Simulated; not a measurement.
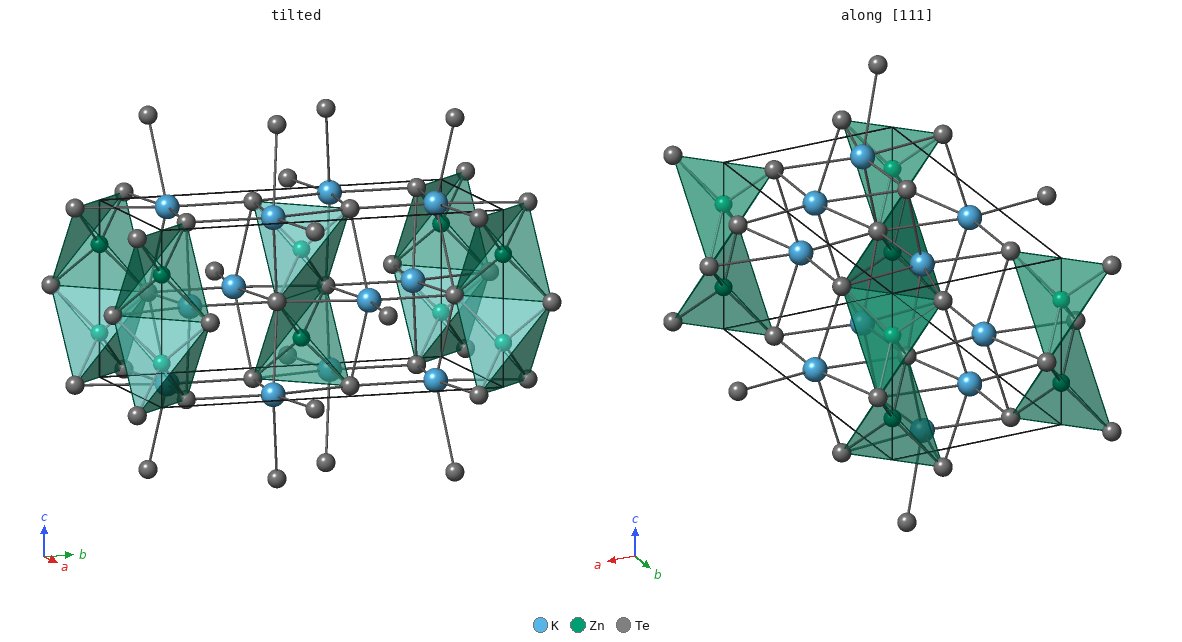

Crystal structure, polyhedral style, seen slightly off an axis and along [111]. The conventional unit cell is outlined; an atom on or near a face, edge or corner is repeated at each equivalent position. Some atoms of the next cells are drawn as well.

- Its composition is K₂ZnTe₂.
- Space group Ibam (No. 72), lattice body-centred orthorhombic.
- In the cell are 8 K, 4 Zn, 8 Te, which makes 4 formula units.
- The polyhedra are ZnTe4 tetrahedra; they share edges.
- Zn is surrounded by four Te in a distorted tetrahedral arrangement. Each Te atom is coordinated by six K and two Zn.
- With all bonds counted the structure is a three-dimensional framework. Leaving out the bonds to K, what remains is ZnTe2 chains along [001].

The structure comes from a structure listed in the Materials Project. Earlier steps of the study may have refined or changed the cell and positions. It went into a calculation with the program.

The PBE single point behind this (10 atoms in its input) took 45 s on 2 threads of Arm Neoverse V2, with a peak memory of 1.2 GiB. The host was shared, and the program was a development build.
